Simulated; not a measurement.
## STM study: Monolayer CoBr2

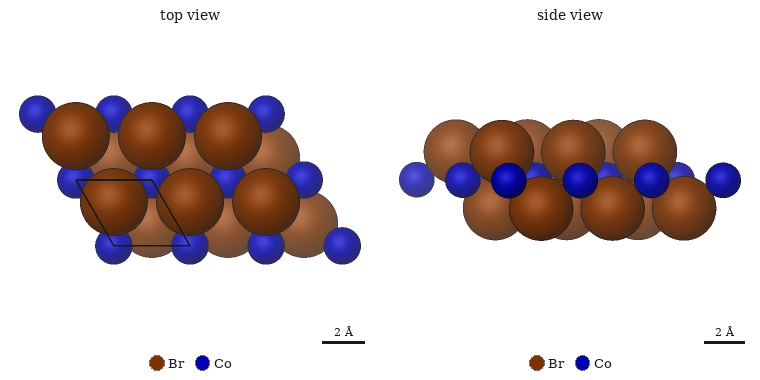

The relaxed structure from above and from the side.

Computed with DFT PBE+D3(BJ), scalar-relativistic, plane waves, PAW. Cutoff 420 eV, 21 × 21 k-points, Gaussian smearing 0.05 eV, dipole correction. Without a Hubbard term the gap, and the biases that go with it, come out far too small; with one magnetic atom a cell only the ferromagnetic order was run, while the real order may be antiferromagnetic or helical, with another gap and another spin contrast. Collinear spin; the stability of this spin state wasn't checked. The run couldn't confirm all of its levels under its output density. The run warns that the functional's potential is rough in the thin density of the vacuum, where the tip is; weak contrasts and barriers may feel it.

Images follow the Tersoff–Hamann model: the current is the local density of the sample's states between the Fermi level and the bias, at the tip's centre. Zero bias is put in the middle of the gap by convention. Bias windows are sharp sums over the levels of the k mesh.

```xyz
3
Lattice="3.6970 0.0000 0.0000 -1.8485 3.2017 0.0000 0.0000 0.0000 22.8715" Properties=species:S:1:pos:R:3 pbc="T T T"
Br    1.8485    1.0672   10.0000
Co    0.0000    0.0000   11.4357
Br    0.0000    2.1345   12.8715
```

The last single point, restarted from the relaxation's density, took 37 s on 2 threads of Arm Neoverse V1, on a shared host, peak memory 0.75 GiB.

## 1. Spin contrast

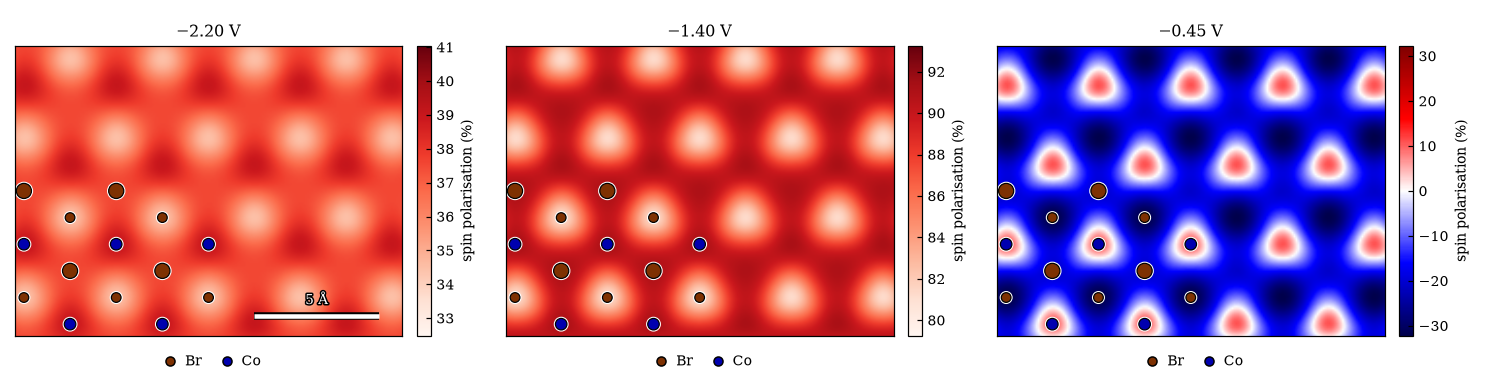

Spin polarisation (up minus down, over the sum) of the tunnelling density 4.4 Å above this surface.

**What would a spin-polarised tip see, and which atoms carry the moments?**

At −2.20 V the plane average is +37 %, from +34 % over the sites above the Br atoms 2.9 Å below the top plane to +39 % over the Co atoms 1.4 Å below the top plane. At −1.40 V the plane average is +88 %, from +81 % over the sites above the Br atoms 2.9 Å below the top plane to +91 % over the Co atoms 1.4 Å below the top plane. At −0.45 V the plane average is −16 %, from −32 % over the sites above the Br atoms 2.9 Å below the top plane to +11 % over the Co atoms 1.4 Å below the top plane. Plane averages at the other biases: +76 % at −0.80 V, −100 % at +0.40 V, −100 % at +1.35 V and −100 % at +1.95 V. The cell's net moment is 3.0 μB; by Löwdin projection the uppermost moments are +0.3 μB on one Br atom (at the top), +2.4 μB on one Co atom (1.4 Å below the top) and +0.3 μB on one Br atom (2.9 Å below the top).

## 2. One image

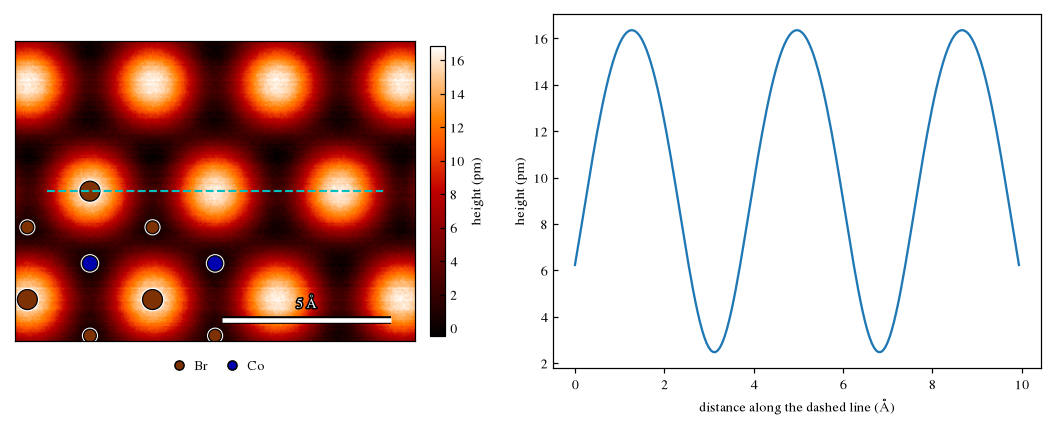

Constant-current image at a set point of 1.3 × 10⁻⁶ e/Å³ of this surface, sample bias −2.20 V. The atoms seen from above are drawn over one corner (deeper ones smaller). The right panel is the profile along the dashed line. Noise was added to mimic a scan.

**Assign the bright and dark features to the surface structure.**

The brightest spots lie over the top Br atoms; the darkest points are over the Co atoms 1.4 Å below the top plane and the sites above the Br atoms 2.9 Å below the top plane. The corrugation is 16 pm at a mean tip height of 4.5 Å.

## 3. Approach curves

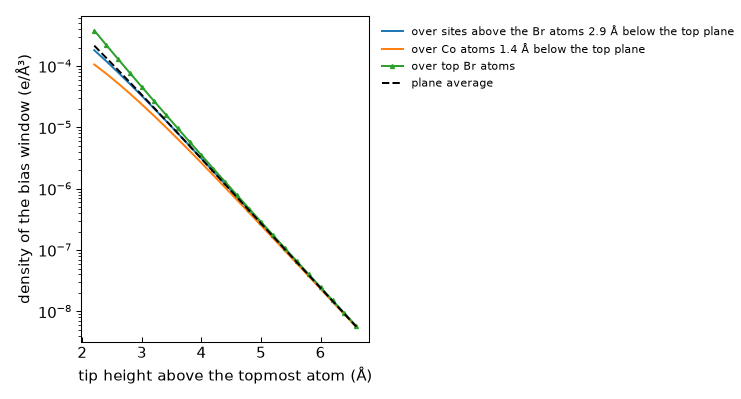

Approach curves over this surface at a sample bias of +1.35 V.

**How fast does the current decay, and what apparent barrier height does that imply?**

Near 4 Å the plane average falls as exp(−2.42 z/Å), a factor of 11 per ångström, which gives an apparent barrier of 5.6 eV (0.952 eV Å² times the slope squared). The vacuum level lies 5.77 eV above zero bias. The upper edge of the window lies 4.42 eV under it. The apparent barrier is above 4.42 eV. At 4 Å the 0.60 eV of states nearest the upper edge carry 75 % of the density.

## 4. States by depth

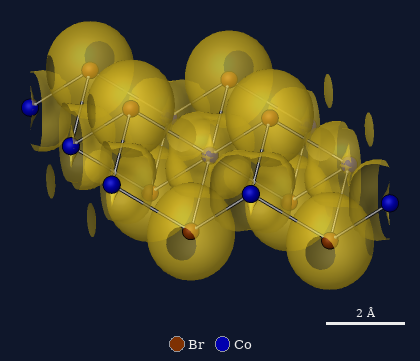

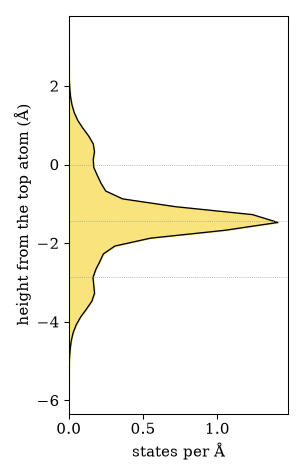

Density of all states between −0.80 and −0.45 eV (zero: the middle of the gap) of this surface: yellow isosurface at 1.6 × 10⁻² e/Å³, seen from the side, tilted, and the full density summed over planes, the part near the nuclei included (dotted lines mark the atomic planes).

The first picture shows the smooth PAW orbitals' density alone, which lacks about 40 % of these states' charge, near the nuclei; the shares below count all of it.

**Where in the slab do these states sit?**

The window holds 1.8 states per cell. Shares by plane (space cut midway between planes), top to bottom: Br 17 %, Co 66 %, Br 17 %; the outer planes' shares include the vacuum, and density in a gap between layers is shared out between the planes on either side.

## 5. Bias series

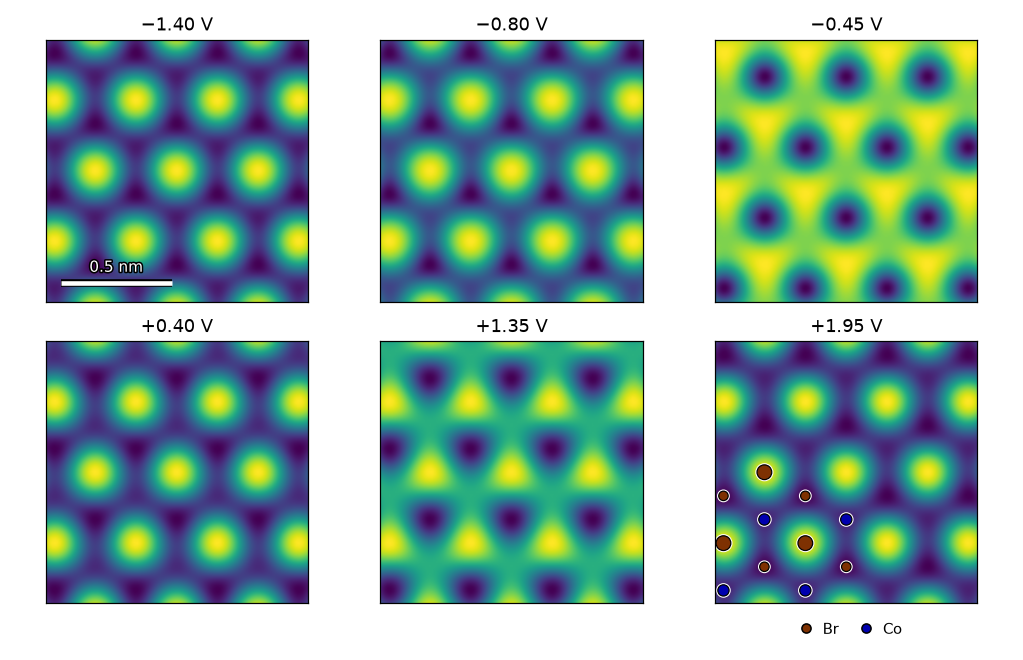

Constant-current images of this surface at 6 sample biases, each on its own colour scale; the last has the atoms seen from above drawn over one corner (deeper ones smaller).

**How do the images change with bias?**

```csv
bias,set point (e/Å³),corrugation,brightest over
−1.40 V,5.8 × 10⁻⁷,20 pm,top Br atoms
−0.80 V,2.8 × 10⁻⁷,31 pm,top Br atoms
−0.45 V,2.9 × 10⁻⁸,23 pm,sites above the Br atoms 2.9 Å below the top plane
+0.40 V,2.2 × 10⁻⁷,13 pm,top Br atoms
+1.35 V,9.2 × 10⁻⁷,8 pm,top Br atoms
+1.95 V,1.6 × 10⁻⁶,12 pm,top Br atoms
```

The weakest contrasts here depend on the k mesh and on the tip.

On its k mesh the sheet has a gap of 0.34 eV, inside which this model gives no current; semilocal functionals usually make such gaps too small.
